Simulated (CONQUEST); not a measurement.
System: ZrAs₂, space group Pnma (No. 62).

The given structure:
```
CELL_PARAMETERS angstrom
3.68900 0.00000 0.00000
0.00000 6.80100 0.00000
0.00000 0.00000 9.02700
ATOMIC_POSITIONS crystal
Zr 0.75000 0.27500 0.34100
Zr 0.25000 0.72500 0.65900
Zr 0.25000 0.22500 0.84100
Zr 0.75000 0.77500 0.15900
As 0.75000 0.37800 0.04100
As 0.25000 0.62200 0.95900
As 0.25000 0.12200 0.54100
As 0.75000 0.87800 0.45900
As 0.75000 0.41900 0.64800
As 0.25000 0.58100 0.35200
As 0.25000 0.08100 0.14800
As 0.75000 0.91900 0.85200
```

Calculation (CONQUEST 1.3): DFT in numerical atomic orbitals with pseudopotentials, no spin polarisation; energies at scaled volumes of the given cell, shape and fractions fixed, counted from the fit's minimum, third-order Birch-Murnaghan fit. Level: PBEsol.

```csv
setting,value
k mesh,7×4×3
occupations,Fermi–Dirac
smearing width,0.05 eV
potentials,PseudoDojo NC PBEsol
program settings,"basis DZP, grid points 36,64,96"
```

Describe the result: the energy and pressure against volume. The volume takes the values 17.74, 18.12, 18.50, 18.87, 19.25, 19.63, 20.01 Å³/atom.

A third-order Birch–Murnaghan fit gives V0 = 18.93 Å³/atom, B0 = 120 GPa and B′ = 4.9. The energy is 31.83 meV/atom at volume 17.74 Å³/atom and 20.36 meV/atom at 20.01 Å³/atom; the lowest computed point is at volume 18.87 Å³/atom (0.04 meV/atom), and no other minimum shows. The pressure falls from 8.83 GPa at volume 17.74 Å³/atom to −5.81 GPa at 20.01 Å³/atom, and changes sign near 18.93 Å³/atom.

```tsv
volume (Å³/atom)	energy (meV/atom)	pressure (GPa)
17.74	31.83	8.83
18.12	14.39	6.02
18.50	3.84	2.98
18.87	0.04	0.33
19.25	1.97	-1.98
19.63	8.92	-3.88
20.01	20.36	-5.81
```

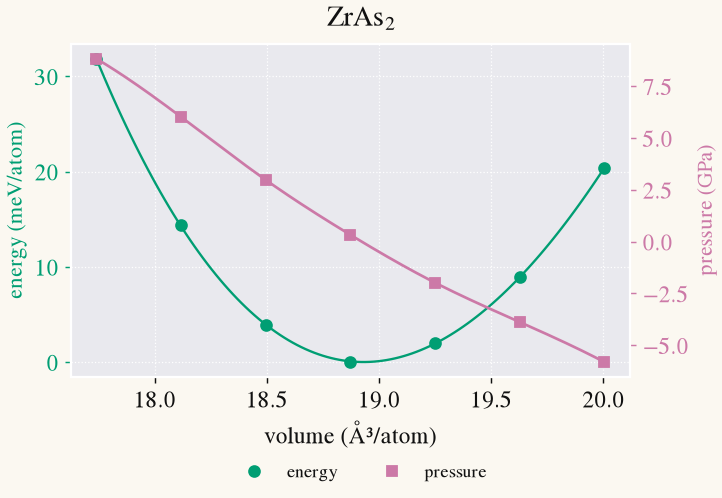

Keep in mind: shape and atomic fractions are frozen while scaling, which makes layered, chain and framework solids too stiff.

The PBEsol equation of state behind this took 35 min on one thread of Intel Xeon Platinum 8259CL (Skylake/Cascade Lake). The host was shared with other jobs, which can slow a run.
